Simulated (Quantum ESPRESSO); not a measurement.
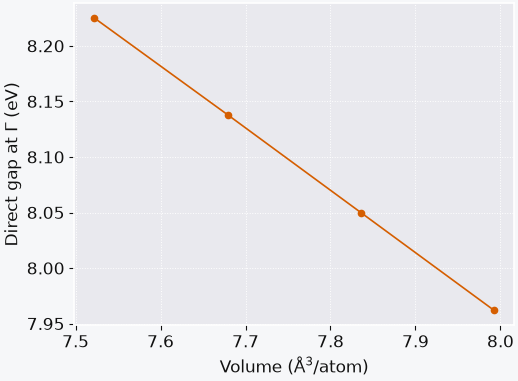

Direct gap at Γ.

System: CO$_{2}$, space group I-42d, 6 atoms in the primitive cell. The cell is scaled at fixed shape and fractional positions. At 7.84 Å³/atom, a = 3.949 Å, c = 6.028 Å (tetragonal axes). Level of theory: PBEsol, GBRV 1.5 PBEsol, no spin polarisation, no spin-orbit coupling, 9×9×9 k mesh, 612 eV cutoff, Fermi-Dirac smearing of 0.05 eV; code Quantum ESPRESSO 7.5.

How does this gap move from 7.52 Å³/atom to 7.99 Å³/atom?

Answer. Γ falls by 0.26 eV.

What is the deformation potential dE/d ln V?

Answer. A straight line against ln V has a slope of −4.3 eV at Γ.

The values:
| volume | Γ (eV) | pressure (GPa) |
| --- | --- | --- |
| 7.52 Å³/atom | 8.22 | 5.8 |
| 7.68 Å³/atom | 8.14 | −0.1 |
| 7.84 Å³/atom | 8.05 | −5.5 |
| 7.99 Å³/atom | 7.96 | −10.3 |

The smallest gap over all k points computed is 7.75, 7.67, 7.58 and 7.49 eV in turn; it lies up to 0.47 eV under the lowest value plotted. LDA, GGA and most meta-GGA functionals understate gaps. The cell comes from a database of computed structures, and whether it is the stable form of this composition wasn't checked. A mesh with an odd division misses points of the zone boundary, where a smaller gap can lie.

Timing: 4 timed runs behind this (PBEsol single point; inputs of 6 atoms) took 14 to 55 s of wall time each, on 2 MPI ranks of Arm Neoverse N1 or Intel Xeon 6975P-C (Granite Rapids). The hosts were shared with other jobs, which can slow a run.
